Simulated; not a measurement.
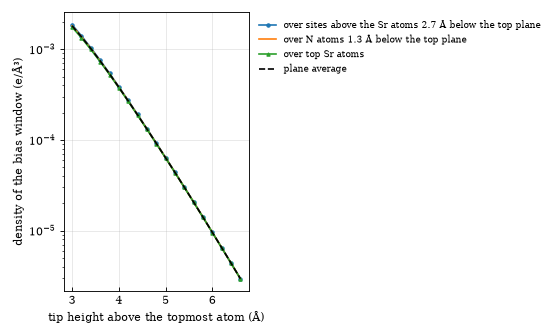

Approach curves over Sr2N(001) (R-3m bulk, 6 atomic planes (those closer than 0.6 Å count as one), 9 Å, Sr-terminated) at a sample bias of +0.25 V.

Model: Tersoff–Hamann, s-wave tip, no tip–sample forces. Bias windows are sharp sums over the levels of the k mesh.

Theory: DFT PBEsol+D3(BJ), scalar-relativistic, plane waves, PAW. Cutoff 420 eV, 27 × 27 k-points, Gaussian smearing 0.05 eV, dipole correction. The slab is a cut without reconstruction beyond its cell, at the source's lattice constants, with its lower half held fixed and the rest relaxed. No spin polarisation. The run warns that the functional's potential is rough in the thin density of the vacuum, where the tip is; weak contrasts and barriers may feel it.

```yaml
crystal:
  lattice:
    - [3.76220, 0.00000, 0.00000]
    - [-1.88110, 3.25816, 0.00000]
    - [0.00000, 0.00000, 29.24993]
  atoms:
    - { symbol: Sr, position: [0.00000, 0.00000, 0.34188] }
    - { symbol: "N", position: [0.66667, 0.33333, 0.38838] }
    - { symbol: Sr, position: [0.33333, 0.66667, 0.43488] }
    - { symbol: Sr, position: [0.66667, 0.33333, 0.56839] }
    - { symbol: "N", position: [0.33333, 0.66667, 0.61740] }
    - { symbol: Sr, position: [0.00000, 0.00000, 0.66160] }
```

The last single point, restarted from the relaxation's density, took 50 s on 4 threads of Arm Neoverse V1, on a shared host, peak memory 1.1 GiB.

**Estimate the decay constant and the apparent barrier, and compare with the vacuum level, which the run puts 3.27 eV above zero bias.**

Near 4 Å the plane average falls as exp(−1.71 z/Å), a factor of 5.5 per ångström, which gives an apparent barrier of 2.8 eV (0.952 eV Å² times the slope squared). The upper edge of the window lies 3.02 eV under the vacuum level. The curve is still bending at 4 Å, since the potential hasn't yet risen to the vacuum level: further out the slope reaches 1.95 per Å, an apparent barrier of 3.6 eV. That far value is above 3.02 eV. The value exceeds even the 3.27 eV between the vacuum level and the deepest states of the window, so their depth alone doesn't explain it. States away from the zone centre decay faster, since their momentum along the surface adds to the barrier, and that may account for the rest.
